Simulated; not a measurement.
# TaSi2 (P6_422): relaxation of cell and atoms with LDA

Aim: the relaxation of cell and atoms of TaSi2 with LDA.

Everything below comes from runs of the program. Logs are shortened: lines on timing, memory, paths and dates and some standing lists are left out, and cuts for length are marked.

### Step 1. The structure

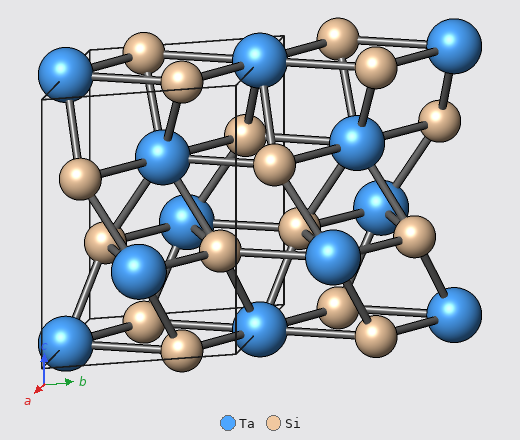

The structure, seen slightly off an axis (tantalum blue, silicon light orange).

### Step 2. Relaxation of cell and atoms, LDA

The input, input.yaml:

```yaml
crystal:
  lattice:
    - [4.7839, 0.0, 0.0]
    - [-2.39195, 4.1429789292, 0.0]
    - [0.0, 0.0, 6.57]
  atoms:
    - { symbol: Ta, position: [0.0, 0.5, 0.3333333333] }
    - { symbol: Ta, position: [0.5, 0.5, 0.6666666667] }
    - { symbol: Ta, position: [0.5, 0.0, 0.0] }
    - { symbol: Si, position: [0.31794, 0.15897, 0.3333333333] }
    - { symbol: Si, position: [0.15897, 0.84103, 0.6666666667] }
    - { symbol: Si, position: [0.84103, 0.68206, 0.0] }
    - { symbol: Si, position: [0.68206, 0.84103, 0.3333333333] }
    - { symbol: Si, position: [0.84103, 0.15897, 0.6666666667] }
    - { symbol: Si, position: [0.15897, 0.31794, 0.0] }
hamiltonian:
  xc: lda
  pseudopotentials: { kind: paw }
kpoints:
  mp_grid: { grid: [7, 7, 4] }
scf:
  occupations: { method: fermi_dirac, width: 0.05 }
output:
  forces: true
  stress: true
  eigenvalues: true
relax:
  f_tol: 0.01
  max_steps: 40
  cell: { stress_tol: 0.05 }
```

Potentials or basis: built-in PAW.

Run with:

```bash
$ dft run input.yaml --threads 4 --pin off --max-ram 11264MiB --backend cpu --events-out ev --progress --plain --runs-dir out
```

The program printed:

```text
Warning: RAYON_NUM_THREADS=4 ignored (pool sized by the plan → 4); use --threads N
Engine: dft, x86_64-unknown-linux-gnu
Pseudopotentials: kind: paw
Pseudopotential: Ta, paw, valence charge 13, recommended cutoff 420 eV (normal), Ta.paw
Pseudopotential: Si, paw, valence charge 4, recommended cutoff 420 eV (normal), Si.paw
Functional definition: SPW92
  exchange = slater_x
  correlation = pw_c
Crystal: 9 atoms, lattice volume = 130.215 Å³
Basis set: ecut = 420 eV, 2523 PW (Γ)
Bands: 41, of which v1, the nominal top of the filled ones, is band 32 counted from 1 (31 counted from 0)
Symmetry: 12 space group operations
Space group: P6422 (ITA 181), of the structure as read, at distance tolerance 5.1e-5 Å
k-points: 24 of 196 (time reversal used)
Non-local potential: Ta, projectors of the file, l = 0: 3, l = 1: 2, l = 2: 2, l = 3: 1
Non-local potential: Si, projectors of the file, l = 0: 2, l = 1: 2, l = 2: 2
PAW form: soft (Blöchl's): semilocal exchange-correlation on the pseudo side does not see the compensation charge
PAW frozen core: Ta, regenerated for the run's functional, and the local potential with it (the file was generated under x = pbe(κ = 0.804, μ = 0.2195149727645171), c = pbe(β = 0.06672455060314922))
PAW frozen core: Si, regenerated for the run's functional, and the local potential with it (the file was generated under x = pbe(κ = 0.804, μ = 0.2195149727645171), c = pbe(β = 0.06672455060314922))
PAW one-centre angular grid: Ta, 590 points (default); XC on 64 Gauss nodes
PAW one-centre angular grid: Si, 110 points (default); XC on 64 Gauss nodes
Initial density: superposition of atomic densities (neutral atoms: chi_scale 0, normalization atom), corrected by the library's trained network
Initial wavefunctions: pseudopotential atomic-orbital guess
Functional: x = slater, c = lda
SCF iter   1: F=—  HF=-32704.811667 eV  |F-HF|=—  |Δ(HF+E_count)|=         —  Δρ=7.32e-3  dr2=9.13e-2  ethr=1.77e-3  ⟨swp⟩=7.0  Hψ=4568  notcnv=0  defer=6
preconditioner: auto → Kerker (q_TF=auto, 2.417 Å⁻¹)  [metal: Δε(μ)=0.067 eV  Ē_g=7.275 eV  σ=0.050 eV  W_gap=0.30  n_scr=22 (ndim 8)  ℏωp=20.3 eV  f_vac=0.000  D(μ)=3.09/eV (n_scr^D=22)]
SCF iter   2: F=—  HF=-32704.793887 eV  |F-HF|=—  |Δ(HF+E_count)|=   1.78e-2  Δρ=3.81e-3  dr2=1.72e-2  ethr=1.45e-4  ⟨swp⟩=2.1  Hψ=1333  notcnv=0  defer=39
SCF iter   3: F=—  HF=-32704.789652 eV  |F-HF|=—  |Δ(HF+E_count)|=   4.24e-3  Δρ=9.60e-4  dr2=1.12e-3  ethr=2.73e-5  ⟨swp⟩=2.0  Hψ=1135  notcnv=0  defer=39
SCF iter   4: F=—  HF=-32704.789316 eV  |F-HF|=—  |Δ(HF+E_count)|=   3.36e-4  Δρ=1.33e-4  dr2=2.39e-5  ethr=1.78e-6  ⟨swp⟩=2.0  Hψ=1331  notcnv=0  defer=39
SCF iter   5: F=—  HF=-32704.789304 eV  |F-HF|=—  |Δ(HF+E_count)|=   1.25e-5  Δρ=1.39e-5  dr2=2.88e-7  ethr=3.80e-8  ⟨swp⟩=2.0  Hψ=1403  notcnv=0  defer=39
SCF iter   6: F=-32704.789303 eV  HF=-32704.789303 eV  |F-HF|=4.77e-9  |Δ(HF+E_count)|=   4.16e-8  Δρ=2.28e-6  dr2=9.33e-9  ethr=1.59e-10  ⟨swp⟩=10.3  Hψ=4229  notcnv=0
SCF 1 converged in 6 iterations: F = -32704.789303 eV  dr2 = 9.33e-9
relax step   1: F+E_penalty+E_count = -32704.78930349 eV  Δ(F+E_penalty+E_count) = +0.000e0 eV  max|allowed force component| = 7.075e-2 eV/Å  Δτ_max = 0.0000 Å  P = -5.688 GPa  Ω = 130.215 Å³  (6 SCF iters, dr2 threshold 1.00e-7 eV, accepted)
Crystal: 9 atoms, lattice volume = 123.534 Å³
Basis set: ecut = 420 eV, 2439 PW (Γ)
Initial density: handed on by an earlier stage of this run
Initial wavefunctions: those handed on with the density
iter 1 solved again at ethr=4.61e-5 eV; its pass at ethr=3.10e-3 eV (dr2=2.90e-2 eV) is discarded
SCF iter   1: F=—  HF=-32704.822300 eV  |F-HF|=—  |Δ(HF+E_count)|=         —  Δρ=3.42e-3  dr2=2.68e-2  ethr=4.61e-5  ⟨swp⟩=2.0  Hψ=4983  notcnv=0
[... 25 lines left out ...]
SCF 4 converged in 3 iterations: F = -32704.863023 eV  dr2 = 1.11e-7
relax step   4: F+E_penalty+E_count = -32704.86302310 eV  Δ(F+E_penalty+E_count) = -2.464e-4 eV  max|allowed force component| = 6.181e-3 eV/Å  Δτ_max = 0.0004 Å  P = -0.031 GPa  Ω = 126.362 Å³  energy of the carried Pulay correction = +1.302e-3 eV  (3 SCF iters, dr2 threshold 2.45e-7 eV, accepted)
Initial wavefunctions: pseudopotential atomic-orbital guess (no wavefunctions were taken with the density)
iter 1 solved again at ethr=2.36e-7 eV; its pass at ethr=3.10e-3 eV (dr2=1.49e-4 eV) is discarded
SCF iter   1: F=—  HF=-32704.861894 eV  |F-HF|=—  |Δ(HF+E_count)|=         —  Δρ=3.11e-5  dr2=2.36e-7  ethr=2.36e-7  ⟨swp⟩=3.0  Hψ=7008  notcnv=0
preconditioner: auto → Kerker (q_TF=auto, 2.429 Å⁻¹)  [metal: Δε(μ)=0.029 eV  Ē_g=7.474 eV  σ=0.050 eV  W_gap=0.15  n_scr=22 (ndim 8)  ℏωp=20.6 eV  f_vac=0.000  D(μ)=3.09/eV (n_scr^D=22)]
SCF iter   2: F=—  HF=-32704.861900 eV  |F-HF|=—  |Δ(HF+E_count)|=   6.00e-6  Δρ=1.65e-5  dr2=7.53e-8  ethr=3.74e-10  ⟨swp⟩=2.1  Hψ=1725  notcnv=0
SCF iter   3: F=—  HF=-32704.861900 eV  |F-HF|=—  |Δ(HF+E_count)|=   4.31e-8  Δρ=1.03e-6  dr2=1.94e-9  ethr=1.19e-10  ⟨swp⟩=2.5  Hψ=1445  notcnv=0
SCF iter   4: F=—  HF=-32704.861900 eV  |F-HF|=—  |Δ(HF+E_count)|=  4.95e-10  Δρ=5.50e-7  dr2=1.94e-10  ethr=3.09e-12  ⟨swp⟩=2.3  Hψ=1460  notcnv=0
SCF iter   5: F=-32704.861900 eV  HF=-32704.861900 eV  |F-HF|=1.46e-11  |Δ(HF+E_count)|=  1.46e-11  Δρ=5.22e-8  dr2=4.81e-12  ethr=1.00e-12  ⟨swp⟩=5.2  Hψ=3459  notcnv=0
SCF 5 converged in 5 iterations: F = -32704.861900 eV  dr2 = 4.81e-12
relax step   5: F+E_penalty+E_count = -32704.86190040 eV  Δ(F+E_penalty+E_count) = +1.123e-3 eV  max|allowed force component| = 6.239e-3 eV/Å  Δτ_max = 0.0000 Å  P = -0.046 GPa  Ω = 126.362 Å³  stress off target by 4.85e-2 GPa  SCF on the basis re-selected at this cell (its energy is not comparable with the rows above)  (5 SCF iters)
basis re-selected at this cell: Δ(F+E_penalty+E_count) = +1.123e-3 eV, ΔP = -0.016 GPa vs the last step (what re-selecting the basis moved, of the pressure what is left beyond the Pulay correction that the steps carried, after the strain that the cell walked since its last selection, with what the two solves' SCF thresholds leave and, on support functions, any second-order correction that the steps lacked; it is no measure of the basis error at this ecutwfc). This SCF's stress stands 4.85e-2 GPa from its target on what of the cell is left free (relax.cell.stress_tol is 5.00e-2 GPa) and its largest allowed force component is 6.24e-3 eV/Å (relax.f_tol is 1.00e-2 eV/Å): within both
SCF converged after 5 iterations
Free energy (F): -32704.861900 eV
Harris-Foulkes:  -32704.861900 eV  (|F-HF|=1.46e-11)
Internal energy: -32704.836306 eV  (E = F + TS)
E sigma→0 (E₀):  -32704.849103 eV
Entropy (-TS):   -0.025595 eV (-2.844 meV/atom)
Fermi energy:    15.415331 eV
--- Per-component energies (eV) ---
  E_band       = -240.057684
  E_kinetic    = 1372.017120
  E_local      = -2314.149874  (includes V_loc(G=0)·N_el)
  E_nonlocal   = 221.875450
  E_hartree    = 885.356049
  E_xc         = -994.961093
  E_vxc        = -915.290336  (∫ρ·V_xc dr)
  E_paw        = -27365.672504  (= ΣΔE_a)
  E_vpaw       = -375.222713  (= ΣTr[D̂ρ^β])
  E_aug_tail   = 0.000481  (compensation charges beyond the density's cutoff)
  E_ewald      = -4510.584628
  E_core_change = 1.282693  (= ΣΔE_core)
  E_smearing   = -0.025595  (= −TS)
  E_closure    = -0.000000  (closes the sum)
  Σ components = -32704.861900   (vs F -32704.861900, Δ=0.00e0)
--- Forces (eV/Å), atoms counted from 1 ---
  atom   1  Ta     0.00000000    -0.00000000     0.00000000
  atom   2  Ta    -0.00000000    -0.00000000     0.00000000
  atom   3  Ta    -0.00000000     0.00000000    -0.00000000
  atom   4  Si    -0.00540318    -0.00311953    -0.00000000
  atom   5  Si    -0.00540318     0.00311953     0.00000000
  atom   6  Si     0.00000000     0.00623905    -0.00000000
  atom   7  Si     0.00540318     0.00311953     0.00000000
  atom   8  Si     0.00540318    -0.00311953    -0.00000000
  atom   9  Si    -0.00000000    -0.00623905     0.00000000
  max |Σ_I F_I| component: 1.10e-16 eV/Å
--- Stress (GPa, compression-positive) ---
       -0.048541       0.000000      -0.000000
       -0.000000      -0.048541       0.000000
       -0.000000       0.000000      -0.041329
  P = ⅓ Tr σ = -0.0461 GPa (-0.461 kbar)
--- Band table (eV; the first three rows and the last of 24) ---
  k-point 0: bands = ["-52.0816", "-52.0638", "-52.0638", "-18.8089", "-18.8089", "-18.8009", "-18.7334", "-18.7334", "-18.6255", "-18.6248", "-18.6112", "-18.6112", "1.9044", "5.2629", "5.2629", "8.7727", "9.4903", "9.4903", "9.5235", "9.5235", "10.6117", "11.4857", "11.4857", "11.8792", "12.8581", "12.8581", "12.9366", "12.9366", "13.0621", "13.1913", "13.1913", "14.0046", "16.1234", "18.5388", "18.5388", "18.9887", "19.0817", "19.0946", "19.4299", "19.4299", "19.5887"]
  k-point 1: bands = ["-52.0800", "-52.0697", "-52.0596", "-18.8487", "-18.7895", "-18.7516", "-18.7405", "-18.7360", "-18.6434", "-18.6364", "-18.6293", "-18.5832", "2.1540", "3.9656", "6.5305", "8.9803", "9.1369", "9.4244", "9.8537", "10.0215", "10.4385", "10.5709", "10.9074", "11.2675", "12.6559", "12.9596", "13.0937", "13.1686", "13.3528", "13.4081", "13.9127", "14.3897", "16.8405", "17.7968", "18.3152", "18.8641", "18.9774", "19.0247", "19.3619", "19.4406", "19.6194"]
  k-point 2: bands = ["-52.0757", "-52.0757", "-52.0580", "-18.8628", "-18.7612", "-18.7612", "-18.7439", "-18.6905", "-18.6905", "-18.6383", "-18.6383", "-18.5720", "2.8724", "2.8724", "7.3065", "8.9955", "9.0060", "9.4806", "9.4806", "10.4045", "10.4045", "10.4403", "10.4403", "11.2204", "12.6052", "12.7065", "12.7065", "13.0857", "13.5462", "13.7028", "13.7028", "16.5195", "16.5195", "18.1810", "18.1810", "18.9437", "18.9947", "18.9947", "19.0531", "19.1574", "19.4165"]
  k-point 23: bands = ["-52.0755", "-52.0684", "-52.0652", "-18.8531", "-18.8256", "-18.8248", "-18.7193", "-18.6972", "-18.6552", "-18.6133", "-18.6122", "-18.5886", "4.7203", "4.7480", "5.5691", "6.3782", "6.5304", "7.6225", "9.9887", "10.1168", "10.8517", "11.1403", "12.5016", "12.5891", "12.7671", "12.8528", "12.8883", "13.0135", "14.2754", "14.8656", "14.9282", "15.4355", "16.5032", "17.1415", "17.2602", "17.7550", "17.7896", "18.4427", "18.8398", "18.9633", "19.2707"]
--- Relaxed structure (4 steps of the walk, 4 accepted, 1 SCFs on fresh bases) ---
  F+E_penalty+E_count = -32704.86190040 eV   max|allowed force component| = 6.239e-3 eV/Å   (the final SCF, on the basis selected at the relaxed cell)
  cell:  # Å, volume = 126.3624 Å³
    - [4.728634440129584, 1.8177570993942965e-34, 1.6217932700473828e-18]
    - [-2.364317220064792, 4.095117550362226, -4.3533502854389455e-18]
    - [2.2273002747058863e-18, -5.6176777340797194e-18, 6.525528889803176]
  atoms:
    - { symbol: Ta, position: [7.162515169726687e-20, 0.49999999999999994, 0.3333333333333333] }
    - { symbol: Ta, position: [0.49999999999999994, 0.49999999999999994, 0.6666666666666666] }
    - { symbol: Ta, position: [0.49999999999999994, 1.8609513220416938e-19, -1.925929944387236e-34] }
    - { symbol: Si, position: [0.31946743708506453, 0.1597337185425323, 0.3333333333333333] }
    - { symbol: Si, position: [0.1597337185425322, 0.8402662814574677, 0.6666666666666666] }
    - { symbol: Si, position: [0.8402662814574677, 0.6805325629149356, -7.129017100504648e-20] }
    - { symbol: Si, position: [0.6805325629149355, 0.8402662814574677, 0.3333333333333333] }
    - { symbol: Si, position: [0.8402662814574677, 0.1597337185425323, 0.6666666666666666] }
    - { symbol: Si, position: [0.1597337185425323, 0.3194674370850646, 7.129017100504665e-20] }
```

Wall time 25 s (4 threads of AMD EPYC (Zen 3), shared host); peak memory 0.5 GiB.

Results:

```
Free energy                  : -32704.8619 eV
Relaxed volume               : 14.04 Å³/atom
Relaxed cell                 : a = 4.729 Å, b = 4.729 Å, c = 6.526 Å, α = 90.00°, β = 90.00°, γ = 120.00°
Space group after relaxing   : P6_422 (No. 181)
Energy gained by relaxing    : 8.1 meV/atom
Ionic steps                  : 5
Pressure after relaxing      : 0.0 GPa
Largest force after relaxing : 0.006 eV/Å
Band gap on the k mesh       : none (metal or under the smearing width)
```

Forces in eV/Å, atoms in the order of the input:
```
Ta   0.000  0.000  0.000
Ta   0.000  0.000  0.000
Ta   0.000  0.000  0.000
Si  -0.005 -0.003  0.000
Si  -0.005  0.003  0.000
Si   0.000  0.006  0.000
Si   0.005  0.003  0.000
Si   0.005 -0.003  0.000
Si   0.000 -0.006  0.000
```

Step by step:
| step | energy change (eV) | largest force (eV/Å) | volume (Å³) |
| --- | --- | --- | --- |
| 1 | 0.0000 | 0.0707 | 130.21 |
| 2 | -0.0262 | 0.1536 | 123.53 |
| 3 | -0.0735 | 0.0116 | 126.53 |
| 4 | -0.0737 | 0.0062 | 126.36 |
| 5 | -0.0726 | 0.0062 | 126.36 |

Final structure:
```
CELL_PARAMETERS angstrom
4.72863 0.00000 0.00000
-2.36432 4.09512 0.00000
0.00000 0.00000 6.52553
ATOMIC_POSITIONS crystal
Ta 0.00000 0.50000 0.33333
Ta 0.50000 0.50000 0.66667
Ta 0.50000 0.00000 0.00000
Si 0.31947 0.15973 0.33333
Si 0.15973 0.84027 0.66667
Si 0.84027 0.68053 0.00000
Si 0.68053 0.84027 0.33333
Si 0.84027 0.15973 0.66667
Si 0.15973 0.31947 0.00000
```

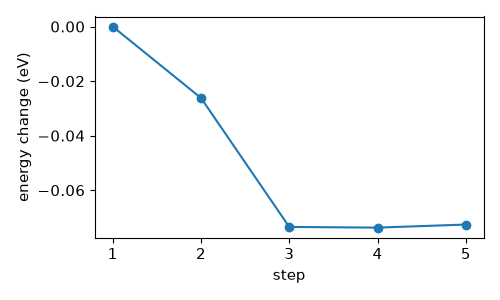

Energy along the run.

Caveat: the plane-wave basis is chosen anew once the cell has moved, so the energies of steps on either side of that aren't comparable. Zero-point motion and thermal expansion aren't in these numbers.
